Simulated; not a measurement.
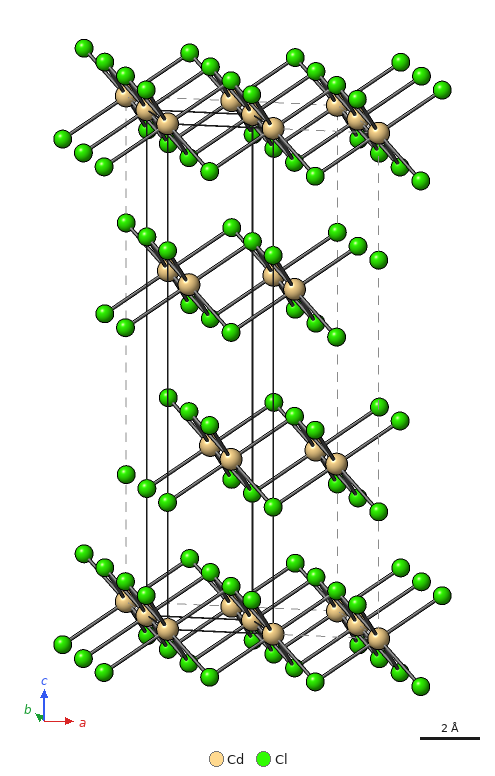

A ball-and-stick rendering, viewed slightly off an axis. The structure is repeated 2×2×1 times; solid lines mark one conventional unit cell. A few atoms beyond the faces are included.

CdCl2, space group R-3m (No. 166), a = 3.83 Å, b = 3.83 Å, c = 17.46 Å, α = 90.00°, β = 90.00°, γ = 120.00°.

Computational set-up: unnamed code, DFT, LDA, plane waves, PAW, a cutoff energy of 420 eV, k-points about 0.24 Å⁻¹ apart, no spin polarisation.

Does it come out as a metal, or with a gap?

An insulator at this level, with a gap of 3.18 eV, indirect; the smallest direct gap is 3.39 eV.

What pressure does the calculation give for this cell?

The computed pressure is -2.7 GPa (stretched: it would shrink).

It goes back to a structure as deposited in the Crystallography Open Database. Earlier steps of the study may have refined or changed the cell and positions. The program was used for an electronic-structure calculation on it.

Run time: the LDA single point behind this (3 atoms in its input) needed 3.8 s (wall time) on 2 threads of Intel Xeon Platinum 8488C (Sapphire Rapids). The host was shared with other jobs. The program was a development build.
